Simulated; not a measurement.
# AuCN: what the fields show

```
C Au N
1.0
     3.51512    0.00000    0.00000
    -1.75756    3.04418    0.00000
     0.00000    0.00000    5.11346
C Au N
1 1 1
Direct
  0.00000 0.00000 0.39928
  0.00000 0.00000 0.01914
  0.00000 0.00000 0.62758
```

Space group P6mm; a structure from a database of computed crystals, not necessarily the ambient phase; changed on purpose from its base cell (strain -0.040 along x and y, +0.000 along z, atoms carried along); computed pressure about −2 GPa in this cell.

Method: DFT PBE+D3(BJ), scalar-relativistic, plane waves, PAW.

In a PAW calculation such maps are meaningful between the atoms, not at the nuclei.

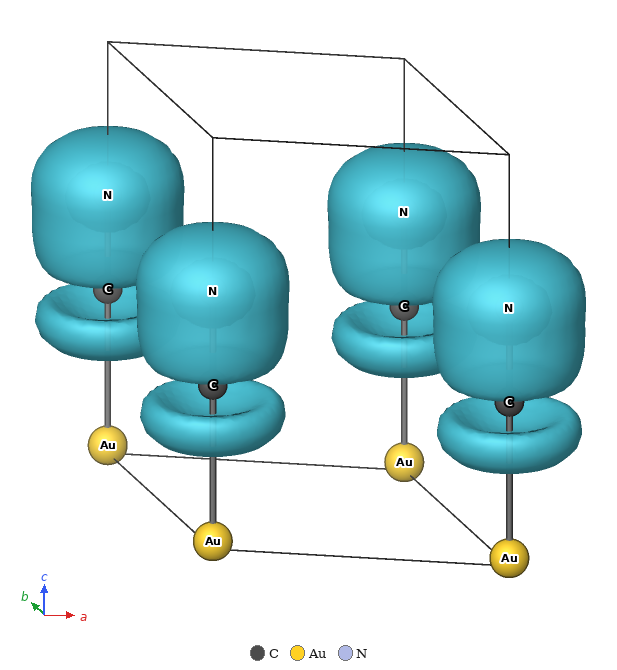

Figure 1. Isosurface of the ELF at 0.7 (cyan), seen at an oblique angle. Only the valence region is drawn (cores and ρ < 0.01 e/Å³ removed). Sticks mark near contacts.

Identify the bonds, lone pairs and shells in this picture.

The ELF exceeds this value in one lobe of the valence shell of C pointing towards Au (polar bonds) and one region on N in which the atom's valence shell and bonds are merged, counted in one cell of 3 atoms. Any copies at cell faces, edges or corners count once. Along the contacts the grid gives the following. C–N (1.17 Å): the ELF peaks at about 0.85 between the atoms (inside overlapping PAW spheres, so only a guide): a multiple bond. Au–C (1.94 Å): the ELF peaks at about 0.95 in the valence shell of C, 0.6 Å from its nucleus, and is about 0.30 at the midpoint.

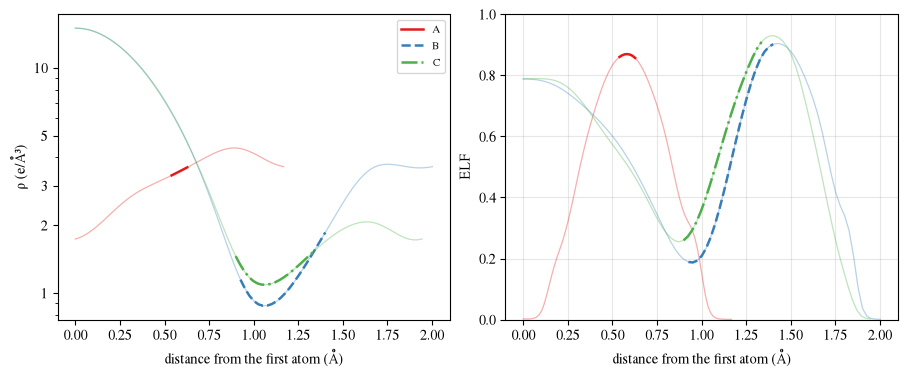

Figure 2. Valence pseudo-density and ELF along straight lines between neighbouring atoms. Thin, pale parts lie inside the atomic spheres.

Which curve belongs to which contact (Au–C, Au–N and C–N)? The first atom named is at distance zero.

Curve A: C–N (1.17 Å): the density is about 3.5 e/Å³ at the midpoint; the ELF peaks at about 0.85 between the atoms (inside overlapping PAW spheres, so only a guide): a multiple bond. Curve B: Au–N (2.00 Å): the density is about 0.92 e/Å³ at the midpoint; the ELF peaks at about 0.90 in the valence shell of N, 0.6 Å from its nucleus, and is about 0.20 at the midpoint. Curve C: Au–C (1.94 Å): ρ is about 1.2 e/Å³ halfway; the ELF peaks at about 0.95 in the valence shell of C, 0.6 Å from its nucleus, and is about 0.30 at the midpoint.

Does the calculation give a band gap?

It is gapped, with a Kohn–Sham gap of 1.6 eV on the k-point mesh (the band edges may lie off the mesh, which would make the gap smaller).

Cost: the PBE+D3(BJ) single point behind this (3 atoms in its input) needed 2.3 s on one thread (processor not recorded). The command was `dft run input.yaml --threads 1 --pin off --max-ram 1228MiB --backend cpu --events-out ev --progress --plain --runs-dir out`. The program was a development build.
